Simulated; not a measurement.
```
Eu Ge Zn
1.0
     4.29993    0.00000    0.00000
    -2.14997    3.72385    0.00000
     0.00000    0.00000   17.26708
Eu Ge Zn
4 4 4
Cartesian
  0.0000 0.0000 0.0000
  0.0000 0.0000 8.6335
  0.0000 0.0000 12.9503
  0.0000 0.0000 4.3168
  0.0000 2.4826 15.1722
  2.1500 1.2413 2.0948
  2.1500 1.2413 6.5387
  0.0000 2.4826 10.7284
  2.1500 1.2413 15.0781
  0.0000 2.4826 2.1889
  0.0000 2.4826 6.4446
  2.1500 1.2413 10.8225
```

Space group P6₃/mmc; a structure from a database of computed crystals, not necessarily the ambient phase; no Hubbard U on the f states and no spin–orbit coupling; spin-polarised.

Theory: DFT PBE, scalar-relativistic, plane waves, PAW.

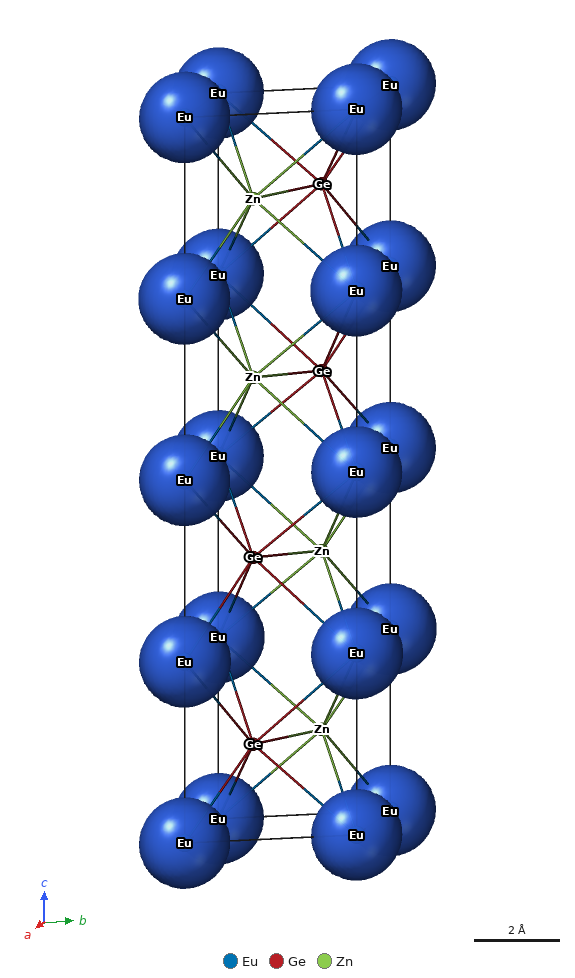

EuZnGe. Isosurface of the magnetisation density (up minus down) at +0.08 e/Å³ (blue), seen slightly off an axis. Sticks mark near contacts.

Question: Describe the spin distribution.

Answer: The spin density sits on Eu: +6.8 μB (×4) in one cell of 12 atoms, with smaller moments on other sites: Ge (up to −0.05 μB): parallel moments (a ferromagnetic arrangement) in this solution. The cell of the calculation (12 atoms) carries 28.1 μB of net spin moment.

Cost: the PBE cell relaxation behind this (12 atoms in its input) took 58 s of wall time on 8 threads of Intel Xeon 6975P-C (Granite Rapids), with a peak memory of 2.4 GiB. The command was `dft run input.yaml --threads 8 --pin off --max-ram 14336MiB --backend cpu --events-out ev --progress --plain --runs-dir out`. The host was shared, and the program was a development build.
